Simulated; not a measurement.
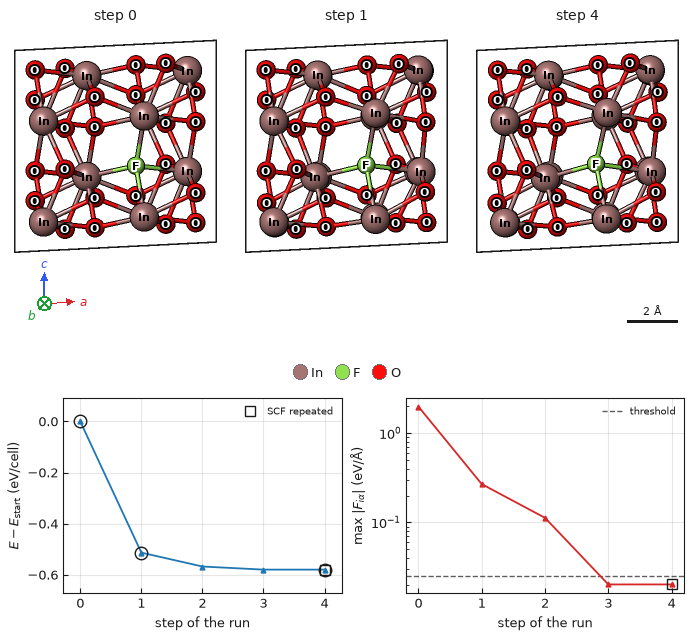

Frames of a relaxation of a defect cell of composition In₁₆O₂₃F, marked on the history of the run. Style: ball-and-stick. Shown: the cell of the calculation, along the b axis.

Case: F on a O site (e), charge +0, atoms relaxed at the host's cell.

Level of theory: DFT PBE, scalar-relativistic, plane waves, PAW. Set-up: plane-wave cutoff 420 eV; k-point mesh 2 × 2 × 2; occupations gaussian; smearing width 0.01 eV; mesh shifted by (0.5, 0.5, 0.5); collinear spin; atoms relaxed in a fixed cell; force threshold 0.025 eV/Å; at most 45 steps.

> What happens along the run?

After 3 accepted moves (4 points after the start) the energy has fallen by 0.580 eV per cell of the calculation. Largest force component: 2 eV/Å at the start, 0.02 eV/Å at the end. 1 step only repeated the SCF at the same geometry. The largest moves, 0.15 Å, are those of In atoms. Largest moves by element: In 0.15 Å, F 0.11 Å, O 0.11 Å. The lattice vectors keep their values. Near-neighbour distances that change, for instance: F–In 2.288 → 2.462 Å, In–O 2.288 → 2.192 Å, F–In 2.156 → 2.246 Å, In–O 2.288 → 2.343 Å. Among the angles between lasting bonds that change: In–O–In 95.7° → 103.3°, F–In–O 104.6° → 97.9°, O–In–O 159.8° → 153.5°. Cost: 2.5 min on 4 threads of Intel(R) Xeon(R) Platinum 8375C CPU @ 2.90GHz (Ice Lake), on a shared host, peak memory 2.6 GiB. From step 0 to 1: In atoms move most (0.13 Å), energy −0.513 eV per cell of the calculation. From step 1 to 4: the F atom moves most (0.07 Å), energy −66.5 meV per cell of the calculation.

| step | E − E(0), meV/atom | largest force component, eV/Å | note |
| --- | --- | --- | --- |
| 0 | 0.00 | 1.9815 |  |
| 1 | -12.83 | 0.2687 |  |
| 2 | -14.18 | 0.1126 |  |
| 3 | -14.49 | 0.0202 |  |
| 4 | -14.49 | 0.0202 | same geometry, SCF repeated |

Limits of the set-up: the k-point mesh may be coarse for a cell with partly filled bands; the periodic images lie only 8.1 Å apart, so the values are limited by the cell's size.
